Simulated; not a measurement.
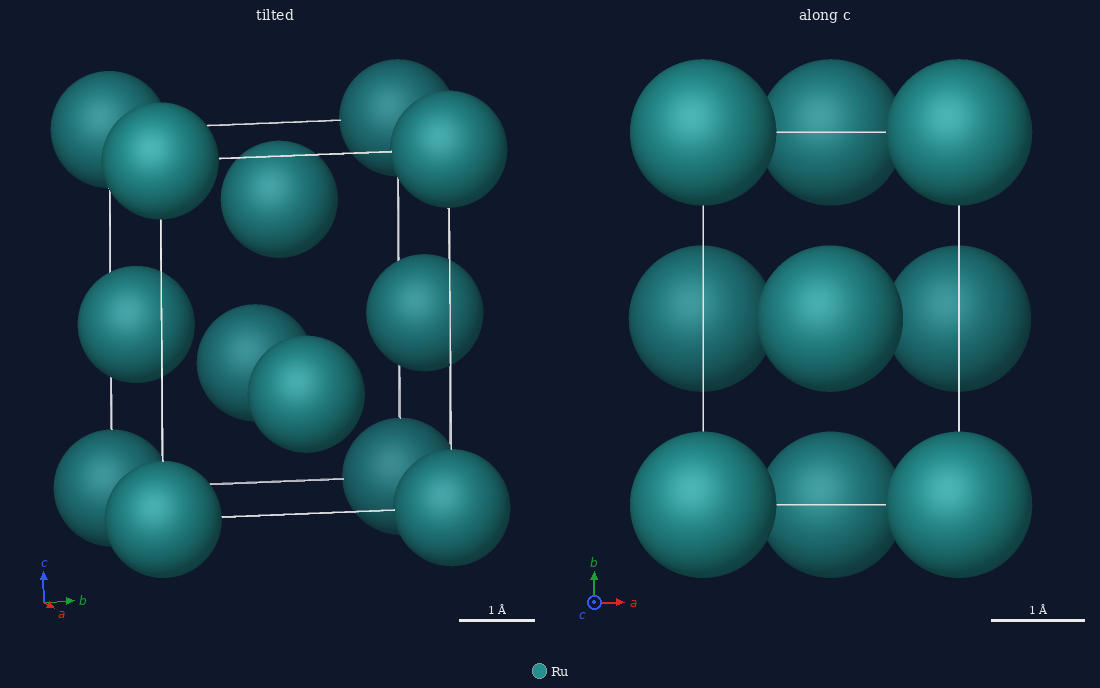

An orthographic spheres-only view of the structure, slightly off an axis and along the c axis. The parallelepiped is the unit cell. Cell: a = 2.756 Å, b = 4.007 Å, c = 4.860 Å, α = 90.00°, β = 91.91°, γ = 90.00°.

The element is ruthenium. Strictly the space group is Cmcm (No. 63, within 0.01 Å). It is a distorted form of a primitive hexagonal structure, space group P6_3/mmc (No. 194) within 0.25 Å: hexagonal close-packed (Mg type). The cell holds four atoms.

The cell started as a structure based on an entry of the Materials Project. The cell was then strained or its atoms displaced on purpose. The program was used for an electronic-structure calculation on it.

At this level of theory the cell isn't at rest (compressed, at 7 GPa), so its distances can differ from those at equilibrium, the more so the softer the solid.

Run time: the r2SCAN single point behind this (4 atoms in its input) needed 6.9 s on 8 threads of Arm Neoverse V1, with a peak memory of 0.83 GiB. The host was shared, so the time is rough. The program was a development build.
